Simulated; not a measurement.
# BaMn2P2: magnetic orders on one cell, part 2 of 2

Aim: on the cell as deposited in COD of BaMn2P2, held fixed, start PBE from several patterns of moments and compare where they end.

PBE, plane waves, PAW, collinear spin, no spin-orbit coupling. The steps go on from the part before.

## Step 3: Start: signs +−

The input, input.yaml:

```yaml
crystal:
  lattice:
    - [-2.0185, 2.0185, 6.5305]
    - [2.0185, -2.0185, 6.5305]
    - [2.0185, 2.0185, -6.5305]
  atoms:
    - { symbol: Ba, position: [0.0, 0.0, 0.0] }
    - { symbol: Mn, position: [0.75, 0.25, 0.5], spin: 4.5 }
    - { symbol: Mn, position: [0.25, 0.75, 0.5], spin: -4.5 }
    - { symbol: P, position: [0.357, 0.357, 0.0] }
    - { symbol: P, position: [0.643, 0.643, 0.0] }
  symmetry: { tolerance: 0.0003 }
hamiltonian:
  xc: pbe
  pseudopotentials: { kind: paw }
basis:
  ecutwfc: 420
magnetization:
  spin_polarized: true
scf:
  occupations: { method: fermi_dirac, width: 0.05 }
kpoints:
  mp_grid: { grid: [8, 8, 8], shift: [0, 0, 0] }
output:
  forces: true
  stress: true
  eigenvalues: true
  write_density: true
  write_potential: true
  elf: true
  volumetric_format: npy
```

On the command line:

```console
> dft run input.yaml --threads 2 --pin off --max-ram 5120MiB --backend cpu --events-out ev --progress --plain --runs-dir out
```

What it wrote:

```text
basis.fft_grid_basis auto: the FFT boxes are laid along the combinations [[1, -1, 0], [0, 1, 0], [1, 0, 1]] of the cell's own vectors, 5.709, 7.127 and 4.037 Å long. The dense box has 40×48×27 points. Along the cell's own vectors, as sized, it would have 48×48×48, 2.13 times as many. Of the 8 symmetry operations that the crystal satisfies within crystal.symmetry.tolerance (time reversal apart; of a slab, those that keep its plane) the dense box along the cell's own vectors carries 8, and the one as laid loses 7 of those. basis.fft_grid_basis: typed keeps the cell's own vectors: state it where this run's energies or levels are differenced outside the engine with another run's, or held beside a run that keeps those vectors. Those combinations have planes normal to reciprocal vector 3, as the cell's own vectors have. Each planar average written beside output.write_density, output.write_potential has a row for each plane of the box: 27. The volumetric files lie along those combinations, not along the cell's own vectors: a cube or XSF file states them, and fields.json those of NumPy files.
Engine: dft, x86_64-unknown-linux-gnu
Pseudopotentials: kind: paw
Pseudopotential: Ba, paw, valence charge 10, recommended cutoff 420 eV (normal), Ba.paw
Pseudopotential: Mn, paw, valence charge 15, recommended cutoff 420 eV (normal), Mn.paw
Pseudopotential: P, paw, valence charge 5, recommended cutoff 420 eV (normal), P.paw
Functional definition: PBE
  parameter kappa = 0.804
  parameter beta = 0.06672455060314922
  exchange = pbe_x(kappa = kappa, mu = beta*pi^2/3)
  correlation = pbe_c(beta = beta)
Crystal: 5 atoms, lattice volume = 106.430 Å³
Basis set: ecut = 420 eV, 2073 PW (Γ), FFT grids on a1−a2, a2, a1+a3, exchange–correlation on 80×96×54 points (8 copies of the dense FFT grid, shifted against one another)
Bands: 36, of which v1, the nominal top of the filled ones, is band 25 counted from 1 (24 counted from 0)
Symmetry: 8 space group operations
Space group: I-4m2 (ITA 119), of the structure as read, at distance tolerance 1.4e-3 Å
Magnetic group: BNS 139.538 (UNI 1198), of the structure as read, at distance tolerance 1.4e-3 Å
k-points: 59 of 512 (time reversal used)
Non-local potential: Ba, projectors of the file, l = 0: 3, l = 1: 2, l = 2: 2, l = 3: 2
Non-local potential: Mn, projectors of the file, l = 0: 3, l = 1: 2, l = 2: 3, l = 3: 1
Non-local potential: P, projectors of the file, l = 0: 2, l = 1: 2, l = 2: 2
PAW form: soft (Blöchl's): semilocal exchange-correlation on the pseudo side does not see the compensation charge
PAW one-centre angular grid: Ba, 194 points (default); XC on 64 Gauss nodes
PAW one-centre angular grid: Mn, 590 points (default); XC on 64 Gauss nodes
PAW one-centre angular grid: P, 110 points (default); XC on 64 Gauss nodes
Initial density: superposition of atomic densities (chi_scale 0.1, normalization cell, long waves kept (reshape's long-wave potential 0.04 eV rms))
Starting moments: Σ|m| = 9 μB on 2 of 5 sites
Starting magnetic order: antiferromagnet; an inversion exchanges its spin sublattices: spin-degenerate at every k-point
Initial wavefunctions: pseudopotential atomic-orbital guess
Functional: x = pbe(κ = 0.804, μ = 0.2195149727645171), c = pbe(β = 0.06672455060314922)
SCF iter   1: F=—  HF=-15262.904208 eV  |F-HF|=—  |Δ(HF+E_count)|=         —  Δρ=4.14e-2 (↑4.14e-2 ↓4.14e-2)  dr2=3.81e0  dr2_m=1.29e0  M=0.000 μB ∫|m|=7.569 μB  β_m=0.30  ethr=3.10e-3  ⟨swp⟩=9.9  Hψ=24298  notcnv=0  defer=47
Mixer restart at iter 1: flushing history
preconditioner: auto → Kerker (q_TF=auto, 2.406 Å⁻¹)  [metal: Δε(μ)=0.016 eV  Ē_g=8.430 eV  σ=0.050 eV  W_gap=0.08  n_scr=32 (ndim 8)  ℏωp=20.4 eV  f_vac=0.000  D(μ)=1.92/eV (n_scr^D=10)]
spin=Collinear: Kerker preconditioning applied to the charge; magnetization (m = ρ↑ − ρ↓) channel mixes plain (no charge-response kernel on spin).
SCF iter   2: F=—  HF=-15261.961395 eV  |F-HF|=—  |Δ(HF+E_count)|=   9.43e-1  Δρ=1.98e-2 (↑1.98e-2 ↓1.98e-2)  dr2=1.11e0  dr2_m=2.95e-1  M=-0.000 μB ∫|m|=7.806 μB  β_m=0.41  ethr=3.10e-3  ⟨swp⟩=3.2  Hψ=7129  notcnv=0  defer=385
preconditioner: auto → Resta (q_TF=auto, 2.406 Å⁻¹)  ε∞=6.8  [insulator: Δε(μ)=0.127 eV  Ē_g=8.418 eV  σ=0.050 eV  W_gap=0.52  n_scr=32 (ndim 8)  ℏωp=20.4 eV  f_vac=0.000  D(μ)=0.72/eV (n_scr^D=2)  ε∞_Penn≈6.8]
spin=Collinear: Resta preconditioning applied to the charge; magnetization (m = ρ↑ − ρ↓) channel mixes plain (no charge-response kernel on spin).
SCF iter   3: F=—  HF=-15262.092916 eV  |F-HF|=—  |Δ(HF+E_count)|=   1.32e-1  Δρ=1.24e-2 (↑1.24e-2 ↓1.24e-2)  dr2=1.80e-1  dr2_m=1.17e-1  M=0.000 μB ∫|m|=7.720 μB  β_m=0.61  ethr=2.22e-3  ⟨swp⟩=2.7  Hψ=5318  notcnv=0  defer=386
SCF iter   4: F=—  HF=-15262.444916 eV  |F-HF|=—  |Δ(HF+E_count)|=   3.52e-1  Δρ=6.21e-3 (↑6.21e-3 ↓6.20e-3)  dr2=3.94e-2  dr2_m=3.33e-2  M=-0.000 μB ∫|m|=7.547 μB  β_m=0.80  ethr=3.61e-4  ⟨swp⟩=3.0  Hψ=8804  notcnv=0  defer=386
SCF iter   5: F=—  HF=-15262.451894 eV  |F-HF|=—  |Δ(HF+E_count)|=   6.98e-3  Δρ=1.47e-3 (↑1.41e-3 ↓1.47e-3)  dr2=5.78e-3  dr2_m=5.20e-4  M=0.000 μB ∫|m|=7.530 μB  β_m=0.90  ethr=7.88e-5  ⟨swp⟩=3.4  Hψ=8507  notcnv=0  defer=338
SCF iter   6: F=—  HF=-15262.452661 eV  |F-HF|=—  |Δ(HF+E_count)|=   7.67e-4  Δρ=6.12e-4 (↑6.12e-4 ↓4.98e-4)  dr2=3.94e-4  dr2_m=1.87e-4  M=-0.000 μB ∫|m|=7.536 μB  β_m=0.95  ethr=1.16e-5  ⟨swp⟩=2.1  Hψ=6679  notcnv=0  defer=332
SCF iter   7: F=—  HF=-15262.452748 eV  |F-HF|=—  |Δ(HF+E_count)|=   8.67e-5  Δρ=2.91e-4 (↑1.45e-4 ↓2.91e-4)  dr2=2.05e-4  dr2_m=5.95e-6  M=0.000 μB ∫|m|=7.538 μB  β_m=0.80  ethr=7.88e-7  ⟨swp⟩=2.2  Hψ=7323  notcnv=0  defer=332
SCF iter   8: F=—  HF=-15262.452733 eV  |F-HF|=—  |Δ(HF+E_count)|=   1.54e-5  Δρ=1.16e-4 (↑1.16e-4 ↓5.82e-5)  dr2=2.98e-5  dr2_m=1.25e-6  M=-0.000 μB ∫|m|=7.538 μB  β_m=0.71  ethr=4.09e-7  ⟨swp⟩=2.0  Hψ=6646  notcnv=0  defer=332
SCF iter   9: F=—  HF=-15262.452735 eV  |F-HF|=—  |Δ(HF+E_count)|=   2.82e-6  Δρ=3.39e-5 (↑3.39e-5 ↓3.21e-5)  dr2=4.03e-6  dr2_m=3.89e-8  M=0.000 μB ∫|m|=7.538 μB  β_m=0.82  ethr=5.97e-8  ⟨swp⟩=2.0  Hψ=6887  notcnv=0  defer=332
SCF iter  10: F=—  HF=-15262.452736 eV  |F-HF|=—  |Δ(HF+E_count)|=   1.84e-7  Δρ=1.43e-5 (↑1.41e-5 ↓1.43e-5)  dr2=8.88e-7  dr2_m=2.19e-8  M=-0.000 μB ∫|m|=7.537 μB  β_m=0.82  ethr=8.05e-9  ⟨swp⟩=2.1  Hψ=7171  notcnv=0  defer=332
SCF iter  11: F=—  HF=-15262.452736 eV  |F-HF|=—  |Δ(HF+E_count)|=   1.12e-7  Δρ=2.95e-6 (↑2.95e-6 ↓2.59e-6)  dr2=2.92e-8  dr2_m=3.08e-9  M=0.000 μB ∫|m|=7.537 μB  β_m=0.91  ethr=1.78e-9  ⟨swp⟩=2.3  Hψ=6347  notcnv=0  defer=332
SCF iter  12: F=-15262.452736 eV  HF=-15262.452736 eV  |F-HF|=4.13e-9  |Δ(HF+E_count)|=   1.80e-8  Δρ=1.17e-6 (↑1.08e-6 ↓1.17e-6)  dr2=6.52e-9  dr2_m=1.57e-10  M=0.000 μB ∫|m|=7.537 μB  ethr=5.84e-11  ⟨swp⟩=16.6  Hψ=38042  notcnv=0
SCF 1 converged in 12 iterations: F = -15262.452736 eV  dr2 = 6.52e-9
SCF converged after 12 iterations
Magnetization: 0.0000 μB (25.0000 up, 25.0000 down)
Absolute magnetization: 7.5373 μB (∫|ρ↑−ρ↓|, with the PAW one-centre terms)
Spin contamination: 3.6287 ħ² per cell (⟨S²⟩ above its minimum at these occupations)
Per-site moments (μB) at R_I (Å): [(-2.6360889567157222e-8, 1.4071676597229963), (3.2956605424597063, 1.0127210174419088), (-3.2956599876465713, 1.0127210174419088), (-2.77216313842272e-7, 1.0127210174419088), (-2.77216313878446e-7, 1.0127210174419088)]
Free energy (F): -15262.452736 eV
Harris-Foulkes:  -15262.452736 eV  (|F-HF|=4.13e-9)
Internal energy: -15262.449958 eV  (E = F + TS)
E sigma→0 (E₀):  -15262.451347 eV
Entropy (-TS):   -0.002778 eV (-0.556 meV/atom)
Fermi energy:    10.423716 eV
--- Per-component energies (eV) ---
  E_band       = -609.293922
  E_kinetic    = 913.026093
  E_local      = -6459.062507  (includes V_loc(G=0)·N_el)
  E_nonlocal   = 615.767610
  E_hartree    = 2761.864530
  E_xc         = -517.230216
  E_vxc        = -546.528418  (∫ρ·V_xc dr)
  E_paw        = -8970.016218  (= ΣΔE_a)
  E_vpaw       = -656.232686  (= ΣTr[D̂ρ^β])
  E_aug_tail   = -0.000014  (compensation charges beyond the density's cutoff)
  E_ewald      = -3606.799236
  E_smearing   = -0.002778  (= −TS)
  E_closure    = -0.000000  (closes the sum)
  Σ components = -15262.452736   (vs F -15262.452736, Δ=0.00e0)
--- Forces (eV/Å), atoms counted from 1 ---
  atom   1  Ba    -0.00000000     0.00000000    -0.00000000
  atom   2  Mn     0.00000000     0.00000000     0.00000000
  atom   3  Mn    -0.00000000     0.00000000     0.00000000
  atom   4  P     -0.00000000     0.00000000    -0.74609508
  atom   5  P      0.00000000     0.00000000     0.74609508
  max |Σ_I F_I| component: 1.11e-16 eV/Å
--- Stress (GPa, compression-positive) ---
       -3.934111       0.000000      -0.000000
        0.000000      -3.934111       0.000000
       -0.000000       0.000000      -3.505806
  P = ⅓ Tr σ = -3.7913 GPa (-37.913 kbar)
--- Band table (eV; the first three rows and the last of 118) ---
  k-point 0 ↑: bands = ["-70.6565", "-66.9876", "-39.4714", "-39.3676", "-39.3676", "-35.8088", "-35.8012", "-35.8012", "-17.7092", "-3.1243", "-2.7033", "-2.7033", "-0.8972", "0.6921", "5.4156", "6.7547", "6.7795", "6.7795", "7.6375", "7.9332", "7.9332", "8.1670", "10.2245", "10.2245", "10.3686", "10.7601", "10.8508", "11.7632", "12.3563", "12.7973", "12.8655", "12.8655", "14.0431", "14.7642", "15.2236", "15.2906"]
[... 3 lines left out ...]
```

Run time: 25 s. Hardware: 2 threads of Intel Xeon 6975P-C (Granite Rapids), shared host; peak memory 0.69 GiB.

## Step 4: Start: no spin

Changes to input.yaml since step 3:

```diff
@@ -7,4 +7,4 @@
     - { symbol: Ba, position: [0.0, 0.0, 0.0] }
-    - { symbol: Mn, position: [0.75, 0.25, 0.5], spin: 4.5 }
-    - { symbol: Mn, position: [0.25, 0.75, 0.5], spin: -4.5 }
+    - { symbol: Mn, position: [0.75, 0.25, 0.5] }
+    - { symbol: Mn, position: [0.25, 0.75, 0.5] }
     - { symbol: P, position: [0.357, 0.357, 0.0] }
@@ -18,3 +18,3 @@
 magnetization:
-  spin_polarized: true
+  spin_polarized: false
 scf:
@@ -27,5 +27 @@
   eigenvalues: true
-  write_density: true
-  write_potential: true
-  elf: true
-  volumetric_format: npy
```

On the command line:

```console
> dft run input.yaml --threads 2 --pin off --max-ram 5120MiB --backend cpu --events-out ev --progress --plain --runs-dir out
```

What it wrote:

```text
basis.fft_grid_basis auto: the FFT boxes are laid along the combinations [[1, 0, 1], [0, 1, 1], [0, 0, 1]] of the cell's own vectors, 4.037, 4.037 and 7.127 Å long. The dense box has 27×27×48 points. Along the cell's own vectors, as sized, it would have 48×48×48, 3.16 times as many. Of the 16 symmetry operations that the crystal satisfies within crystal.symmetry.tolerance (time reversal apart; of a slab, those that keep its plane) the dense box along the cell's own vectors carries 16, and the one as laid loses 12 of those. basis.fft_grid_basis: typed keeps the cell's own vectors: state it where this run's energies or levels are differenced outside the engine with another run's, or held beside a run that keeps those vectors.
[... 10 set-up lines as earlier in the session ...]
Crystal: 5 atoms, lattice volume = 106.430 Å³
Basis set: ecut = 420 eV, 2073 PW (Γ), FFT grids on a1+a3, a2+a3, a3, exchange–correlation on 54×54×96 points (8 copies of the dense FFT grid, shifted against one another)
Bands: 30, of which v1, the nominal top of the filled ones, is band 25 counted from 1 (24 counted from 0)
[... 2 set-up lines as earlier in the session ...]
k-points: 59 of 512
[... 7 set-up lines as earlier in the session ...]
Initial density: superposition of atomic densities (neutral atoms: chi_scale 0, normalization atom), corrected by the library's trained network
[... 2 set-up lines as earlier in the session ...]
SCF iter   1: F=—  HF=-15260.980563 eV  |F-HF|=—  |Δ(HF+E_count)|=         —  Δρ=3.14e-3  dr2=5.06e-3  ethr=1.77e-3  ⟨swp⟩=8.2  Hψ=8497  notcnv=0
preconditioner: auto → Kerker (q_TF=auto, 2.406 Å⁻¹)  [metal: Δε(μ)=0.005 eV  Ē_g=6.058 eV  σ=0.050 eV  W_gap=0.02  n_scr=32 (ndim 8)  ℏωp=20.4 eV  f_vac=0.000  D(μ)=8.66/eV (n_scr^D=118)]
SCF iter   2: F=—  HF=-15260.978991 eV  |F-HF|=—  |Δ(HF+E_count)|=   1.57e-3  Δρ=1.61e-3  dr2=1.77e-3  ethr=1.01e-5  ⟨swp⟩=2.6  Hψ=3977  notcnv=0
SCF iter   3: F=—  HF=-15260.978920 eV  |F-HF|=—  |Δ(HF+E_count)|=   7.14e-5  Δρ=5.95e-4  dr2=5.86e-4  ethr=3.54e-6  ⟨swp⟩=2.0  Hψ=1954  notcnv=0
SCF iter   4: F=—  HF=-15260.978928 eV  |F-HF|=—  |Δ(HF+E_count)|=   8.23e-6  Δρ=2.93e-4  dr2=2.18e-4  ethr=1.17e-6  ⟨swp⟩=2.0  Hψ=2384  notcnv=0
SCF iter   5: F=—  HF=-15260.978909 eV  |F-HF|=—  |Δ(HF+E_count)|=   1.92e-5  Δρ=1.48e-4  dr2=2.34e-5  ethr=4.36e-7  ⟨swp⟩=2.2  Hψ=2610  notcnv=0
SCF iter   6: F=—  HF=-15260.978926 eV  |F-HF|=—  |Δ(HF+E_count)|=   1.71e-5  Δρ=4.45e-5  dr2=3.09e-6  ethr=4.68e-8  ⟨swp⟩=2.0  Hψ=2922  notcnv=0
SCF iter   7: F=—  HF=-15260.978926 eV  |F-HF|=—  |Δ(HF+E_count)|=   3.93e-7  Δρ=2.12e-5  dr2=4.20e-7  ethr=6.19e-9  ⟨swp⟩=2.1  Hψ=2842  notcnv=0
SCF iter   8: F=-15260.978926 eV  HF=-15260.978926 eV  |F-HF|=5.00e-9  |Δ(HF+E_count)|=   1.80e-8  Δρ=2.41e-6  dr2=1.10e-8  ethr=2.00e-10  ⟨swp⟩=6.9  Hψ=9219  notcnv=0
SCF 1 converged in 8 iterations: F = -15260.978926 eV  dr2 = 1.10e-8
SCF converged after 8 iterations
Free energy (F): -15260.978926 eV
Harris-Foulkes:  -15260.978926 eV  (|F-HF|=5.00e-9)
Internal energy: -15260.908487 eV  (E = F + TS)
E sigma→0 (E₀):  -15260.943707 eV
Entropy (-TS):   -0.070439 eV (-14.088 meV/atom)
Fermi energy:    10.064276 eV
--- Per-component energies (eV) ---
  E_band       = -604.200265
  E_kinetic    = 914.685525
  E_local      = -6457.593266  (includes V_loc(G=0)·N_el)
  E_nonlocal   = 605.018235
  E_hartree    = 2764.018605
  E_xc         = -516.306537
  E_vxc        = -545.446358  (∫ρ·V_xc dr)
  E_paw        = -8963.931800  (= ΣΔE_a)
  E_vpaw       = -648.893692  (= ΣTr[D̂ρ^β])
  E_aug_tail   = -0.000014  (compensation charges beyond the density's cutoff)
  E_ewald      = -3606.799236
  E_smearing   = -0.070439  (= −TS)
  E_closure    = 0.000000  (closes the sum)
  Σ components = -15260.978926   (vs F -15260.978926, Δ=0.00e0)
--- Forces (eV/Å), atoms counted from 1 ---
  atom   1  Ba     0.00000000    -0.00000000     0.00000000
  atom   2  Mn     0.00000000    -0.00000000     0.00000000
  atom   3  Mn     0.00000000     0.00000000     0.00000000
  atom   4  P      0.00000000     0.00000000    -2.48652793
  atom   5  P     -0.00000000    -0.00000000     2.48652793
  max |Σ_I F_I| component: 2.47e-31 eV/Å
--- Stress (GPa, compression-positive) ---
      -15.955623       0.000000       0.000000
        0.000000     -15.955623       0.000000
        0.000000       0.000000     -12.616264
  P = ⅓ Tr σ = -14.8425 GPa (-148.425 kbar)
--- Band table (eV; the first three rows and the last of 59) ---
  k-point 0: bands = ["-68.8613", "-68.8440", "-37.6970", "-37.6970", "-37.6090", "-37.6090", "-37.5451", "-37.5250", "-17.8577", "-3.2306", "-2.8717", "-2.8717", "-1.0013", "0.5318", "5.3715", "7.0526", "7.2151", "7.2151", "7.7956", "7.7956", "8.2977", "9.4279", "9.7139", "10.4349", "10.4653", "10.4653", "10.7425", "11.1549", "11.9431", "12.2643"]
[... 3 lines left out ...]
```

It took 3.6 s on 2 threads of Intel Xeon 6975P-C (Granite Rapids), shared host; peak memory 0.52 GiB.

## Step 5: Results

This closing draws on all 2 parts.

Signs and moments follow the atoms Mn2, Mn3; moments are those inside the atoms' spheres.

| start | moments at the end (μB) | net moment (μB/cell) | above the lowest (meV/atom) | gap on the mesh (eV) | pressure (GPa) |
| --- | --- | --- | --- | --- | --- |
| parallel | +2.19, +2.19 | 4.36 | 146.2 | 0.00 | -10.7 |
| signs +− | +3.30, -3.30 | 0.00 | 0.0 | 0.11 | -3.8 |
| no spin | none | 0.00 | 301.5 | 0.00 | -14.8 |

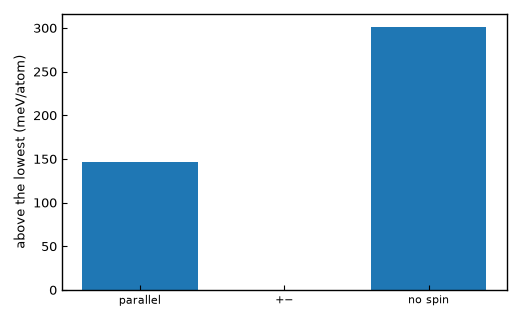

Energy of each end state above the lowest.

What this shows: The lowest end, reached from «signs +−», has moments +3.30, -3.30 μB; the next state with moments, from «parallel», lies 146.2 meV/atom higher. Letting moments form gains 302 meV/atom against the run without spin. A gap opens in «signs +−» alone. The lowest state stands under -3.8 GPa at this fixed cell, so relaxing could change the energy differences. Forces reach 0.7 eV/Å, as the atoms aren't relaxed. Only collinear patterns that fit this cell were tried.
